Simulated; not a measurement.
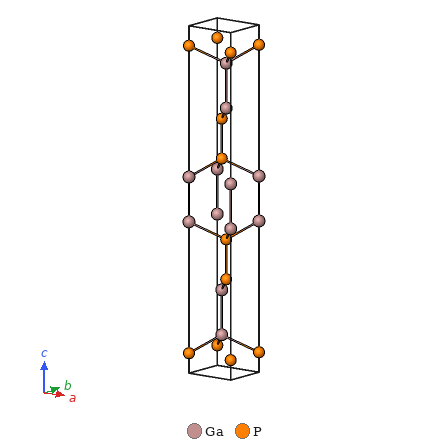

System: GaP, space group R-3m (No. 166). The picture shows the conventional cell.

Starting cell:
```yaml
crystal:
  lattice:
    - [1.94302, 1.12180, 6.43081]
    - [-1.94302, 1.12180, 6.43081]
    - [0.00000, -2.24360, 6.43081]
  atoms:
    - { symbol: Ga, position: [0.56463, 0.56463, 0.56463] }
    - { symbol: Ga, position: [0.43537, 0.43537, 0.43537] }
    - { symbol: P, position: [0.94261, 0.94261, 0.94261] }
    - { symbol: P, position: [0.05739, 0.05739, 0.05739] }
```

Computed with an electronic-structure code: plane-wave DFT, no spin polarisation; energies at scaled volumes of the given cell, shape and fractions fixed, counted from the fit's minimum, third-order Birch-Murnaghan fit. Level: PBE.

- k mesh: 8×8×8
- occupations: Fermi–Dirac
- smearing width: 0.05 eV
- potentials: built-in PAW
- wave cutoff: 420 eV
- density cutoff: 1680 eV

Describe the result: the energy against volume. The volume takes the values 19.76, 20.18, 20.61, 21.03, 21.45, 21.87, 22.29 Å³/atom.

A third-order Birch–Murnaghan fit gives V0 = 21.04 Å³/atom, B0 = 71.1 GPa and B′ = 4.6. The energy is 19.17 meV/atom at volume 19.76 Å³/atom and 14.81 meV/atom at 22.29 Å³/atom; the lowest computed point is at volume 21.03 Å³/atom (0.00 meV/atom).

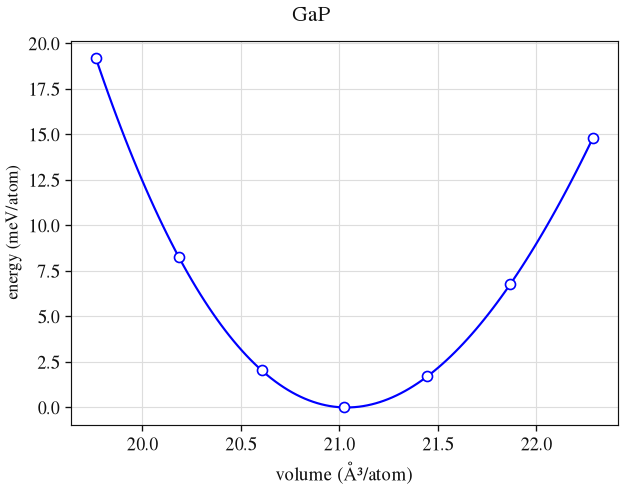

Note: the atomic fractions, and in a volume scan the shape, are frozen while scaling, which makes layered, chain and framework solids too stiff.

The PBE equation of state behind this (4 atoms in its input) took 16 s (wall time) on 2 threads of AMD EPYC 9R14 (Zen 4). The host was shared, and the program was a development build.
